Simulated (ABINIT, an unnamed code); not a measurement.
Misses of the computed band gap against measured values for 6 crystals, in order of the measured value (1.10 to 7.83 eV). Calculated with ABINIT, the unnamed code for static lattices; spin-orbit coupling is off unless named.

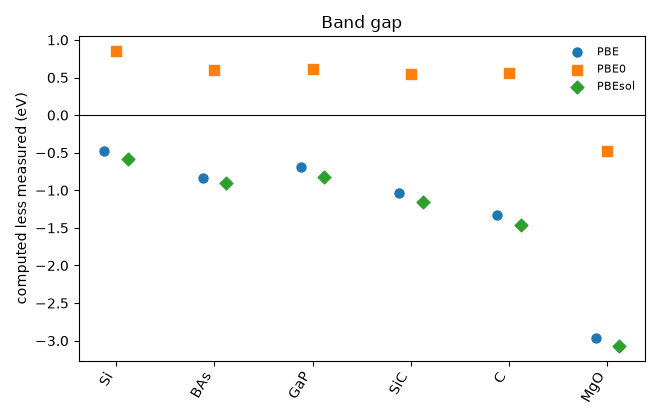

Read the plot: how do the levels err?

Answer. PBE0 lies closest. Mean absolute errors: PBE0 0.61, PBE 1.22, PBEsol 1.33 eV; mean signed errors: PBE -1.22, PBE0 +0.45, PBEsol -1.33. The worst miss is PBEsol on MgO (-3.07). Measured values as reported or quoted in arxiv:0908.1581; arxiv:1911.04914; arxiv:1902.02958; pmc:7200658, doi:10.1038/s41598-020-64415-4; arxiv:1111.5263; arxiv:1810.01194.
